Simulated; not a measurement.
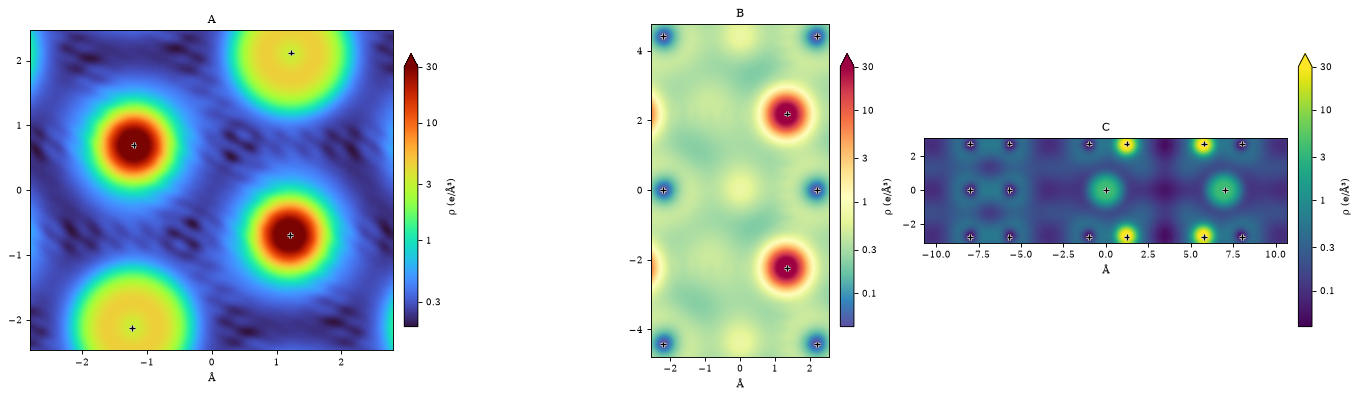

The valence electron density of 3 systems, each on a plane through atoms (crosses mark nuclei in the plane).

The calculation used DFT LDA, scalar-relativistic, plane waves, PAW.

System 1: YSi₃Ni, the (101̄) plane of the conventional cell. Space group Cmmm; a cell that goes back to a database of computed crystals (as listed there, or changed since), not necessarily the ambient phase; computed without spin polarisation.

System 2: SiNi, the (100) plane of the conventional cell. Space group P2₁3; a cell that goes back to a database of computed crystals (as listed there, or changed since), not necessarily the ambient phase; computed without spin polarisation.

```
Si Ni
1.0
     4.43061    0.00000    0.00000
     0.00000    4.43061    0.00000
     0.00000    0.00000    4.43061
Si Ni
4 4
Direct
  0.65366 0.15366 0.34634
  0.15366 0.34634 0.65366
  0.34634 0.65366 0.15366
  0.84634 0.84634 0.84634
  0.35063 0.85063 0.64937
  0.85063 0.64937 0.35063
  0.64937 0.35063 0.85063
  0.14937 0.14937 0.14937
```

System 3: TaGe₂, the (001) plane of the conventional cell. Space group P6₂22; computed without spin polarisation.

```
Ta Ge
1.0
     4.90319    0.00000    0.00000
    -2.45160    4.24629    0.00000
     0.00000    0.00000    6.68428
Ta Ge
3 6
Cartesian
  2.4516 0.0000 3.3421
  1.2258 2.1231 5.5702
  -1.2258 2.1231 1.1141
  0.0000 1.3932 3.3421
  3.6967 0.6966 5.5702
  1.2451 3.5497 1.1141
  2.4516 2.8531 3.3421
  -1.2451 3.5497 5.5702
  1.2065 0.6966 1.1141
```

**Which map belongs to which system?**

Panel A is system 3, TaGe₂: the plane holds Ta and Ge. Ta–Ge (2.82 Å): ρ is about 0.3 e/Å³ halfway. Panel B is system 2, SiNi: the plane holds Si and Ni. Si–Ni (2.40 Å): ρ is about 0.43 e/Å³ halfway. Panel C is system 1, YSi₃Ni: the plane holds Y, Si and Ni. Si–Ni (2.22 Å): the density is about 0.55 e/Å³ at the midpoint.

Wall-clock times: LDA cell relaxation (9 atoms), 26 s on 4 threads; LDA single point (2 runs, 8 to 10 atoms), 3.3 to 6 min each on 2 to 4 threads. They ran on various AMD EPYC and Intel Xeon processors. Launch command of the longest: `dft run input.yaml --threads 4 --pin off --max-ram 10240MiB --backend cpu --events-out ev --progress --plain --runs-dir out`. The times give a sense of scale, and aren't a controlled comparison. The hosts were shared with other jobs. The program was a development build.
